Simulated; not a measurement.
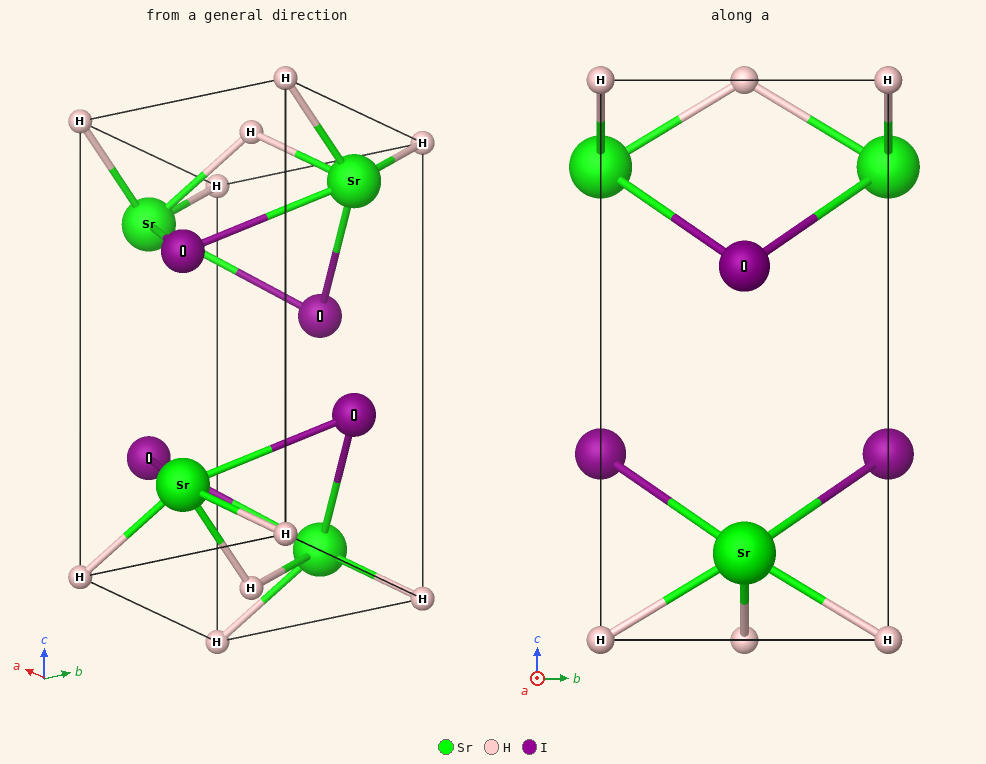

The image is a ball-and-stick drawing of a crystal, viewed from a general direction and along the a axis. The conventional unit cell is drawn as a box.

Edges and angles: a = 4.30 Å, b = 4.30 Å, c = 8.37 Å, α = 90.00°, β = 90.00°, γ = 90.00°.

### Read off the composition.

SrHI. The cell holds 2 Sr, 2 H, 2 I, counting shared atoms by their share.

### Space group?

P4/nmm (No. 129), with Sr on 2c, H on 2a and I on 2c.

### What is the name of this structure type?

PbFCl type.

Source of the structure: a structure listed in the Materials Project. Earlier steps of the study may have refined or changed the cell and positions. It was the input of a calculation with the program.

The run behind this (6 atoms in its input) took 58 s on 2 threads of AMD EPYC 7R13 (Zen 3), with a peak memory of 1.5 GiB. The host was shared with other jobs. The program was a development build.
